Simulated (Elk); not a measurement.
# Single-point calculation of MnCl2 (part 1 of 2)

The run: single-point calculation of MnCl2 (R-3m, 3 atoms in the cell). Method and program: DFT, PBEsol, all-electron APW+lo, Dirac cores, scalar-relativistic bands, spin-polarised (Elk 11.2.3 (patched build)).

The structure derives from an entry of the Crystallography Open Database. It belongs to a series of runs on one base structure; here: no U, Elk.

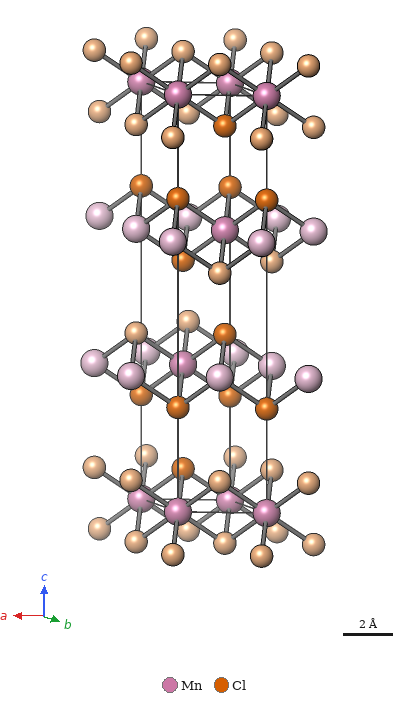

Fig. 1: The structure as given in the input (ball-and-stick view of the cell 3 times as large as that of the calculation, set on its symmetry axes, seen at an oblique angle; neighbours outside the cell are drawn fainter). Near neighbours in the crystal (not all of them lie inside the picture): Mn has 6 Cl at 2.58 Å; Cl has 3 Mn at 2.58 Å.

**Input file (elk.in)**
```
tasks
  0

xctype
  22

rgkmax
  7.5

gmaxvr
  14.0

lmaxapw
  9

lmaxo
  7

lmaxi
  2

nrmtscf
  1.5

nempty
  14

epspot
  1e-06

epsengy
  1e-05

maxscl
  160

lradstp
  4

swidth
  0.0029399

reducebf
  0.5

spinpol
  .true.

sppath
  './'

avec
  3.48276524769 2.01077545324 11.00450513234
  -3.48276524769 2.01077545324 11.00450513234
  0.00000000000 -4.02155090649 11.00450513234

atoms
  2
  'Mn.in'
  1
  0.000000000000 0.000000000000 0.000000000000   0.00000 0.00000 -0.50000
  'Cl.in'
  2
  0.250000000000 0.250000000000 0.250000000000   0.00000 0.00000 0.00000
  0.750000000000 0.750000000000 0.750000000000   0.00000 0.00000 0.00000

ngridk
  9 9 9
```

**Species file Mn.in**
```
 'Mn'                                       : spsymb
 'manganese'                                : spname
  -25.0000                                  : spzn
   100145.9370                              : spmass
  0.400000E-06    2.3400    42.5036    500    : rminsp, rmt, rmaxsp, nrmt
  10                                        : nstsp
   1   0   1   2.00000  T                   : nsp, lsp, ksp, occsp, spcore
   2   0   1   2.00000  T
   2   1   1   2.00000  T
   2   1   2   4.00000  T
   3   0   1   2.00000  F
   3   1   1   2.00000  F
   3   1   2   4.00000  F
   3   2   2   3.00000  F
   3   2   3   2.00000  F
   4   0   1   2.00000  F
   1                                        : apword
    0.1500   0  F                           : apwe0, apwdm, apwve
   0                                        : nlx
   6                                        : nlorb
   0   2                                    : lorbl, lorbord
    0.1500   0  F                           : lorbe0, lorbdm, lorbve
    0.1500   1  F
   1   2                                    : lorbl, lorbord
    0.1500   0  F                           : lorbe0, lorbdm, lorbve
    0.1500   1  F
   2   2                                    : lorbl, lorbord
    0.1500   0  F                           : lorbe0, lorbdm, lorbve
    0.1500   1  F
   0   2                                    : lorbl, lorbord
    0.1500   0  F                           : lorbe0, lorbdm, lorbve
   -3.1372   0  T
   1   2                                    : lorbl, lorbord
    0.1500   0  F                           : lorbe0, lorbdm, lorbve
   -1.9857   0  T
   2   2                                    : lorbl, lorbord
    0.1500   0  F                           : lorbe0, lorbdm, lorbve
   -0.2553   0  T
```

**Species file Cl.in**
```
 'Cl'                                       : spsymb
 'chlorine'                                 : spname
  -17.0000                                  : spzn
   64626.86550                              : spmass
  0.485071E-06    2.1400    34.3879    400    : rminsp, rmt, rmaxsp, nrmt
   7                                        : nstsp
   1   0   1   2.00000  T                   : nsp, lsp, ksp, occsp, spcore
   2   0   1   2.00000  T
   2   1   1   2.00000  T
   2   1   2   4.00000  T
   3   0   1   2.00000  F
   3   1   1   2.00000  F
   3   1   2   3.00000  F
   1                                        : apword
    0.1500   0  F                           : apwe0, apwdm, apwve
   0                                        : nlx
  4    : nlorb
   0   2                                    : lorbl, lorbord
    0.1500   0  F                           : lorbe0, lorbdm, lorbve
    0.1500   1  F
   1   2                                    : lorbl, lorbord
    0.1500   0  F                           : lorbe0, lorbdm, lorbve
    0.1500   1  F
   0   2                                    : lorbl, lorbord
    0.1500   0  F                           : lorbe0, lorbdm, lorbve
   -0.7601   0  T
   2   2
    0.3000   0  F
    0.3000   1  F
```

Run as:
```bash
OMP_NUM_THREADS=2 elk
```

**Standard output**
```
┌─────────────────────────────────┐
│ Elk code version 11.2.3 started │
└─────────────────────────────────┘

Info(readinput): the functional depends on the density's gradient
 twice the muffin-tin radial points are taken where nrmtscf is not given

┌──────────────────┐
│ Current task : 0 │
└──────────────────┘

┌──────────────────┐
│ Elk code stopped │
└──────────────────┘
```

**INFO.OUT (set-up, first and last loops)**
```
┌─────────────────────────┐
│ Elk code version 11.2.3 │
└─────────────────────────┘

All units are atomic (Hartree, Bohr, etc.)

┌─────────────────────────────────────────────────┐
│ Ground-state run starting from atomic densities │
└─────────────────────────────────────────────────┘

Lattice vectors :
   3.482765248       2.010775453       11.00450513
  -3.482765248       2.010775453       11.00450513
   0.000000000      -4.021550906       11.00450513

Reciprocal lattice vectors :
  0.9020397386      0.5207928859      0.1903216071
 -0.9020397386      0.5207928859      0.1903216071
  0.2012646972E-16  -1.041585772      0.1903216071

Unit cell volume      :    462.3911836
Brillouin zone volume :   0.5364510013

Muffin-tin inner radius fraction :   0.1000000000E-01

Nuclei treated as point charges

Species : 1 (Mn)
 parameters loaded from : Mn.in
 name : manganese
 nuclear charge    :   -25.00000000
 electronic charge :    25.00000000
 atomic mass :    100145.9370
 muffin-tin radius :    2.340000000
 number of radial points in muffin-tin :    749
 inner part over the whole radius :   0.9885488982E-02
 number on inner part of muffin-tin    :    533
 approximate nuclear radius :   0.7074591925E-04
 number of mesh points to nuclear radius :    262
 atomic positions (lattice), magnetic fields (Cartesian) :
  1 :   0.00000000  0.00000000  0.00000000    0.00000000  0.00000000 -0.50000000

Species : 2 (Cl)
 parameters loaded from : Cl.in
 name : chlorine
 nuclear charge    :   -17.00000000
 electronic charge :    17.00000000
 atomic mass :    64626.86550
 muffin-tin radius :    2.140000000
 number of radial points in muffin-tin :    597
 inner part over the whole radius :   0.9679070192E-02
 number on inner part of muffin-tin    :    421
 approximate nuclear radius :   0.6305718926E-04
 number of mesh points to nuclear radius :    201
 atomic positions (lattice), magnetic fields (Cartesian) :
  1 :   0.25000000  0.25000000  0.25000000    0.00000000  0.00000000  0.00000000
  2 :  -0.25000000 -0.25000000 -0.25000000    0.00000000  0.00000000  0.00000000

Total number of atoms per unit cell :    3
Total muffin-tin volume :    135.7737367
 ratio of muffin-tin to unit cell volume :   0.2936339218

Spin treatment :
 spin-polarised
 global magnetic field (Cartesian) :    0.000000000       0.000000000       0.000000000
 collinear magnetisation in z-direction

Number of Bravais lattice symmetries :   12
Number of crystal symmetries         :   12
Crystal has inversion symmetry
Real symmetric eigensolver will be used

k-point grid :      9     9     9
k-point offset :    0.000000000       0.000000000       0.000000000
k-point set is reduced with full crystal symmetry group
Total number of k-points :       85

Muffin-tin radius times maximum |G+k| :    7.500000000
 using average radius
Maximum |G+k| for APW functions       :    3.398791541
Maximum (1/2)|G+k|²                   :    5.775891969
Maximum |G| for potential and density :    14.00000000
Constant for pseudocharge density :    8
 order of it for each species :   15  15
 order of it for pair densities of each species (exact exchange by exxq0 0: 16) :   13  10
Radial integration step length :    4

G-vector grid sizes :     54    54    54
Number of G-vectors :    21457

Maximum angular momentum used for
 APW functions            :    9
 outer part of muffin-tin :    7
 inner part of muffin-tin :    2

Total nuclear charge    :   -59.00000000
Total core charge       :    30.00000000
Total valence charge    :    29.00000000
Total excess charge     :    0.000000000
Total electronic charge :    59.00000000

Effective Wigner radius, rₛ :    1.232223938

Number of empty states         :     42
Total number of valence states :    114
Total number of core states    :     30

Third-order local-orbitals added for an l without core states : T
Total number of local-orbitals :     53

Exchange-correlation functional :     22     0     0
 PBEsol, Phys. Rev. Lett. 100, 136406 (2008)
 gradient requirement :    1
 generalised gradient approximation (GGA)

Smearing type :    3
 Fermi-Dirac
Smearing width :   0.2939900000E-02
Effective electronic temperature (K) :    928.3469954

Mixing type :    3
 Broyden mixing, J. Phys. A: Math. Gen. 17, L317 (1984)

Kohn-Sham potential initialised from atomic data

┌──────────────────────────────┐
│ Self-consistent loop started │
└──────────────────────────────┘

┌─────────────────┐
│ Loop number : 1 │
└─────────────────┘

Energies :
 Fermi                       :    -0.69059181357320E-02
 sum of occupied eigenvalues :     -1204.7051545798
 electron kinetic            :      2098.1837550047
 core electron kinetic       :      1940.5199284996
 Coulomb                     :     -4071.7297558934
 Coulomb potential           :     -3156.4532184542
 nuclear-nuclear             :     -286.89571671190
 electron-nuclear            :     -4419.7861870750
 Hartree                     :      634.95214789355
 Madelung                    :     -2493.5031466662
 xc potential                :     -146.22570674801
 xc effective B-field        :    -0.35895342431899
 external B-field            :      0.0000000000000
 exchange                    :     -103.44560683699
 correlation                 :     -2.8160619908828
 electron entropic           :    -0.61820899010712E-03
 total energy                :     -2079.8082879256
 (external B-field energy excluded from total)

Charges :
 core                        :    30.00000000
 valence                     :    29.00000000
 interstitial                :    4.674319508
 muffin-tins (core leakage)
  species : 1 (Mn)
   atom 1                    :    23.38517183     ( -0.7653078420E-06)
  species : 2 (Cl)
   atom 1                    :    15.47025433     (  0.2279326729E-04)
   atom 2                    :    15.47025433     (  0.2279326729E-04)
 total in muffin-tins        :    54.32568049
 total calculated charge     :    58.99931590
 total charge                :    59.00000000
 error                       :   0.6840975773E-03

Moments :
 interstitial                :   0.3154287911
 muffin-tins
  species : 1 (Mn)
   atom 1                    :    4.320339153
  species : 2 (Cl)
   atom 1                    :   0.1579564279
   atom 2                    :   0.1579564279
 total in muffin-tins        :    4.636252008
 total moment                :    4.951680800

┌─────────────────┐
│ Loop number : 2 │
└─────────────────┘

Energies :
 Fermi                       :    -0.55820396256601E-02
 sum of occupied eigenvalues :     -1204.6348359281
 electron kinetic            :      2095.9761006827
 core electron kinetic       :      1939.2440039420
 Coulomb                     :     -4071.7063709838
 Coulomb potential           :     -3156.4832886992
 nuclear-nuclear             :     -286.89571671190
 electron-nuclear            :     -4419.7087904661
 Hartree                     :      634.89813619423
 Madelung                    :     -2493.4647266342
 xc potential                :     -143.91979459438
 xc effective B-field        :    -0.35967783791868
 external B-field            :      0.0000000000000
 exchange                    :     -103.44378442725
 correlation                 :     -2.8159568396791
 electron entropic           :    -0.57886087157849E-03
 total energy                :     -2081.9905904288
 (external B-field energy excluded from total)

Charges :
 core                        :    30.00000000
 valence                     :    29.00000000
 interstitial                :    4.675106343
 muffin-tins (core leakage)
  species : 1 (Mn)
   atom 1                    :    23.38200017     ( -0.7653076874E-06)
  species : 2 (Cl)
   atom 1                    :    15.47144674     (  0.2279210340E-04)
   atom 2                    :    15.47144674     (  0.2279210340E-04)
 total in muffin-tins        :    54.32489366
 total calculated charge     :    58.99931578
 total charge                :    59.00000000
 error                       :   0.6842166067E-03

Moments :
 interstitial                :   0.3160605746
 muffin-tins
  species : 1 (Mn)
   atom 1                    :    4.324791601
  species : 2 (Cl)
   atom 1                    :   0.1573515226
   atom 2                    :   0.1573515226
 total in muffin-tins        :    4.639494646
 total moment                :    4.955555221

RMS change in Kohn-Sham potential (target) :    1.622475375     (  0.1000000000E-05)
Absolute change in total energy (target)   :    2.182302503     (  0.1000000000E-04)

[... loops left out ...]

┌──────────────────┐
│ Loop number : 16 │
└──────────────────┘
```

Timing: the Elk run behind this (3 atoms in its input) took 3.6 min (wall time) on 2 threads of Intel Xeon Platinum 8488C (Sapphire Rapids). The host was shared with other jobs.
